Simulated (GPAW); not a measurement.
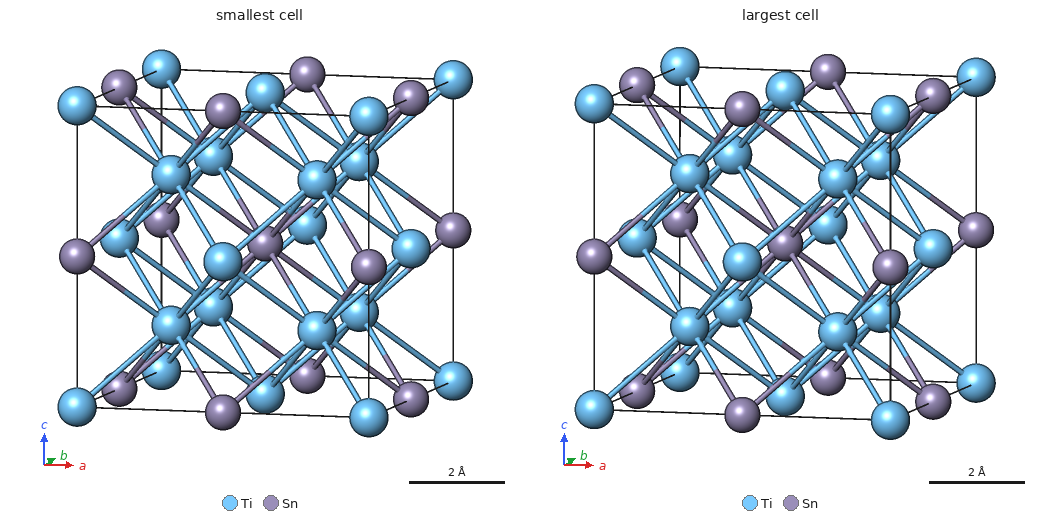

Ti₃Sn, D0₃ (BiF₃ or Fe₃Al type), space group Fm-3m (No. 225), relaxed (cell and atoms, zero pressure) with five choices of dispersion term on top of PBEsol; the smallest and the largest of the relaxed conventional cells are drawn to one scale (sticks follow a distance rule). The start was a structure listed in the Materials Project. Other forms of this composition are known.

Alike in all runs: GPAW 26.7.0; functional PBEsol; potentials PAW data sets generated in the run's folder for this functional; cutoff 600 eV; k mesh 7 × 7 × 7 on the run's cell of 4 atoms; occupations fermi-dirac, width 0.05 eV; no spin polarisation; no spin-orbit coupling. All runs are metallic.

| level | volume (Å³/atom) | a (Å) |
| --- | --- | --- |
| D3(BJ)-ATM | 16.58 | 6.425 |
| D3(BJ) | 16.45 | 6.408 |
| D3 | 16.63 | 6.432 |
| D4 | ? | ? |
| none | 17.19 | 6.503 |

### What does D4 give?

Volume 16.98 Å³/atom; a 6.477 Å. That is between D3 and none in volume.

### Order the levels by the relaxed volume, smallest first.

D3(BJ) (16.45 Å³/atom), D3(BJ)-ATM (16.58 Å³/atom), D3 (16.63 Å³/atom), D4 (16.98 Å³/atom), none (17.19 Å³/atom). Rows within a few tenths of a per cent can't be told apart.

Caveat: later steps reuse the first step's grids; pairwise dispersion terms can overbind metals strongly.

Cost: 5 timed runs behind this (inputs of 4 atoms) took 98 s to 2.8 min of wall time each (median 1.7 min), on one thread of AMD EPYC 9R45 (Zen 5). For example: PBEsol cell relaxation, 1.7 min; PBEsol+D3(BJ) cell relaxation, 1.7 min; PBEsol+D3 cell relaxation, 1.7 min; PBEsol+D4 cell relaxation, 2.8 min. Each time covers all that its run computed. The hosts were shared with other jobs, which can slow a run.
